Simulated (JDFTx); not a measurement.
# A series of single points on SiC

System: SiC (4 atoms in the cell).
Method: Kohn-Sham DFT of a periodic cell, PBEsol, PseudoDojo-SR-PBEsol-0.4.1-standard, no spin polarisation (JDFTx 1.7.0 (patched build)).

The 7 runs differ only in the geometry, by an even scaling of the cell at fixed fractional positions. The structure derives from an entry of the Crystallography Open Database.

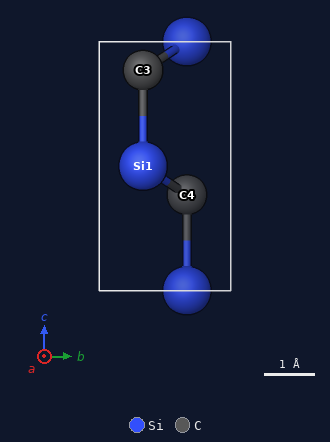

Figure 1. The structure of run 4 (ball-and-stick view of the cell of the calculation, along the a axis; atoms are numbered from 1 in the order of the input). An atom can appear more than once, as a periodic image.

## Input of run 4
```
lattice \
    5.8127975593    -2.9063987797     0.0000000000 \
    0.0000000000     5.0340303534     0.0000000000 \
    0.0000000000     0.0000000000     9.5393374771
coords-type Lattice
ion Si     0.6666666667     0.3333333333     0.5000000000 1
ion Si     0.3333333333     0.6666666667     0.0000000000 1
ion C      0.6666666667     0.3333333333     0.8850000000 1
ion C      0.3333333333     0.6666666667     0.3850000000 1

ion-species pseudo/Si.upf
ion-species pseudo/C.upf
elec-cutoff 41 328
elec-ex-corr gga-PBEsol
kpoint-folding 10 10 5
elec-smearing Fermi 0.0018374661
elec-n-bands 14
electronic-SCF nIterations 100 energyDiffThreshold 1e-09
electronic-minimize nIterations 30 energyDiffThreshold 1e-7
forces-output-coords Cartesian

dump-name run.$VAR
dump End Ecomponents EigStats BandEigs Kpoints Forces Stress
```

Command:
```bash
jdftx -c 1 -i SiC.in -o SiC.out
```

Run 2 differs from it as follows:
```diff
-    5.8127975593    -2.9063987797     0.0000000000 \
-    0.0000000000     5.0340303534     0.0000000000 \
-    0.0000000000     0.0000000000     9.5393374771
+    5.7342366107    -2.8671183052     0.0000000000 \
+    0.0000000000     4.9659945760     0.0000000000 \
+    0.0000000000     0.0000000000     9.4104117069
```

## Results, with one run withheld

| run | volume per atom (Å³) | free energy per atom, from the lowest run given (meV) | pressure (GPa) | gap on the mesh (eV) |
| --- | --- | --- | --- | --- |
| 1 | 9.721 | 30.08 | 15.82 | 2.23 |
| 2 | 9.927 | ? | ? | ? |
| 3 | 10.134 | 3.47 | 4.99 | 2.30 |
| 4 | 10.341 | 0.00 | 0.32 | 2.33 |
| 5 | 10.548 | 2.28 | −3.92 | 2.36 |
| 6 | 10.755 | 9.77 | −7.76 | 2.39 |
| 7 | 10.961 | 21.99 | −11.25 | 2.37 |

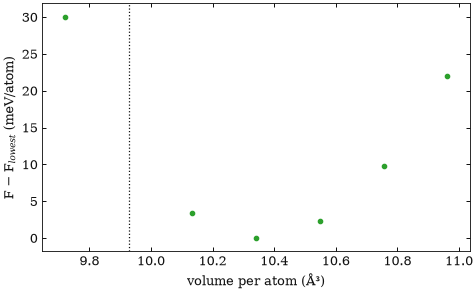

Figure 2. Free energy per atom of the runs given; the dotted line marks run 2.

Estimate the energy of run 2 from the others.

A cubic polynomial in V^(−2/3) (the Birch–Murnaghan form), fitted to the 6 runs given, misses them by at most 0.02 meV per atom. With x = V^(−2/3) − 0.20993 Å⁻², it reads F = 0.05981 − 364.31 x + 3.6372e+05 x² − 1.256e+05 x³ (meV per atom). At run 2 it gives 13.32 meV per atom, and the run itself gives 13.28. The slope of the fit gives a pressure −dF/dV of 10.24 GPa there, and the run prints 10.14 GPa. The two needn't agree exactly: the fit is approximate, and the printed stress carries an error of its own. The fit has its minimum at 10.359 Å³ per atom, where V d²F/dV² gives 221 GPa. Cell shape and fractional positions are held, so this is the stiffness under even scaling; the relaxed bulk modulus wasn't computed. The gap on the mesh lies between 2.23 eV (run 1) and 2.39 eV (run 6); run 2 has 2.26 eV. These are gaps of this functional on this mesh, which can miss the band edges; they aren't the measured gap.

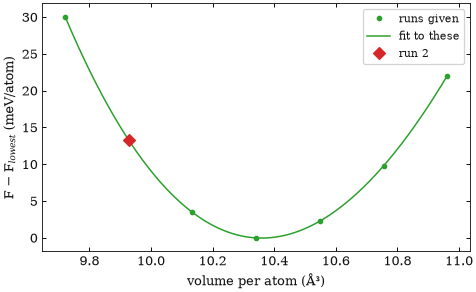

Figure 3. The fit and the withheld run.

## Some lines of the output (run 2)
```
[...]
unit cell volume = 267.973
     Etot =      -19.4033350812192396
        F =      -19.4033350812193959
	HOMO-LUMO gap: +0.083183
	Optical gap  : +0.148791 at state 15 ( [ +0.000000 +0.500000 +0.000000 ] spin 0 )
```

Time and hardware: 7 timed runs behind this (PBEsol equation of state; inputs of 4 atoms) needed 90 s to 1.7 min of wall time each (median 93 s), on one thread of Arm Neoverse V2. The hosts were shared with other jobs, which can slow a run.
